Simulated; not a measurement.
The compound is In₂SbAs (space group R3m, No. 160), taken as the geometry relaxed with the program, DFT PBE, scalar-relativistic, plane waves, PAW.

```yaml
crystal:
  lattice:
    - [4.53590, 0.00000, 0.00000]
    - [-2.26795, 3.92821, 0.00000]
    - [0.00000, 0.00000, 22.23920]
  atoms:
    - { symbol: In, position: [0.00000, 0.00000, 0.00486] }
    - { symbol: In, position: [0.33333, 0.66667, 0.16207] }
    - { symbol: Sb, position: [0.33333, 0.66667, 0.29115] }
    - { symbol: As, position: [0.00000, 0.00000, 0.12526] }
    - { symbol: In, position: [0.66667, 0.33333, 0.33819] }
    - { symbol: In, position: [0.00000, 0.00000, 0.49540] }
    - { symbol: Sb, position: [0.00000, 0.00000, 0.62448] }
    - { symbol: As, position: [0.66667, 0.33333, 0.45859] }
    - { symbol: In, position: [0.33333, 0.66667, 0.67152] }
    - { symbol: In, position: [0.66667, 0.33333, 0.82873] }
    - { symbol: Sb, position: [0.66667, 0.33333, 0.95782] }
    - { symbol: As, position: [0.33333, 0.66667, 0.79193] }
```

Describe the stacking along c, with columns A (0, 0), B (1/3, 2/3), C (2/3, 1/3) of the hexagonal mesh.

In(A) – As(A) – In(B) – Sb(B) – In(C) – As(C) – In(A) – Sb(A) – In(B) – As(B) – In(C) – Sb(C) (twelve layers in 22.24 Å).

As and Sb layers alone: ABCABC, the cubic close-packed type.

In: six tetrahedral sites, counted in one hexagonal cell.

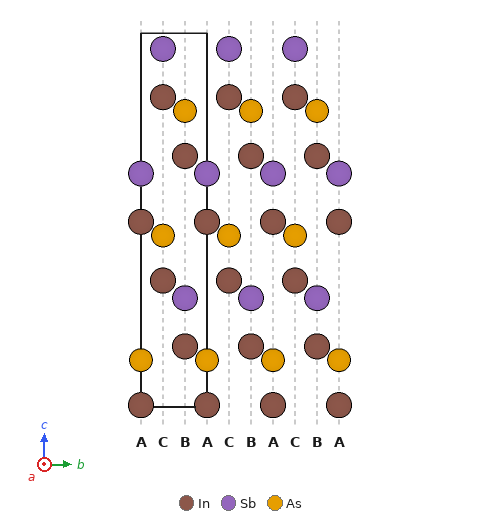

The picture looks along a close-packed row of the hexagonal mesh; c points upwards. The dashed lines mark the three columns A (0, 0), B (1/3, 2/3) and C (2/3, 1/3). The sequence starts with the first layer at or above the cell's origin.

Run time: a run of the PBE cell relaxation behind this (4 atoms in its input) needed 7.3 min of wall time on one thread of Arm Neoverse V1. The command was `dft run input.yaml --threads 1 --pin off --max-ram 2560MiB --backend cpu --events-out ev --progress --plain --runs-dir out`. The host was shared, and the program was a development build.
